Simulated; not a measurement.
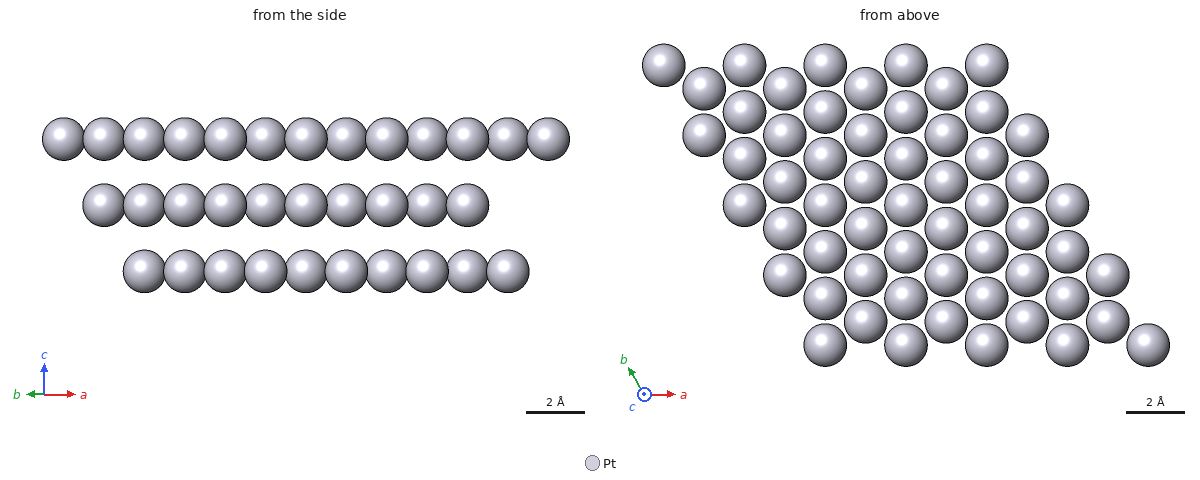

A spheres-only picture of a periodic slab, seen from the side and from above. The surface normal points up in side views; the vacuum is left out. 2×2 cells are drawn in the plane, with atoms at the edges repeated.

The cell holds 12 Pt. The slab was cut from bulk Pt (Fm-3m).

### What is its extent along the surface normal?

About 4.6 Å from the lowest to the highest atom.

### Count the planes and say what each contains, starting at the top.

Three planes: Pt / Pt / Pt.

### Which lattice plane is parallel to the surface?

(1 1 1).

Computational set-up: DFT PBE, scalar-relativistic, plane waves, PAW, a basis cut at 420 eV, k-grid 4×4×1, Gaussian smearing of 0.1 eV, no spin polarisation.

### What work functions does the calculation give?

5.68 eV on both faces.

It goes back to a structure based on an entry of the Crystallography Open Database, from which, or from its relaxed cell, a slab was cut. The atoms were relaxed in a fixed cell with DFT PBE, scalar-relativistic, plane waves, PAW, but for four held in place.

Run time: a run of the PBE relaxation behind this (12 atoms in its input) took 22 s of wall time on 4 threads of Intel Xeon 6975P-C (Granite Rapids), with a peak memory of 1.4 GiB. The host was shared with other jobs. The program was a development build.
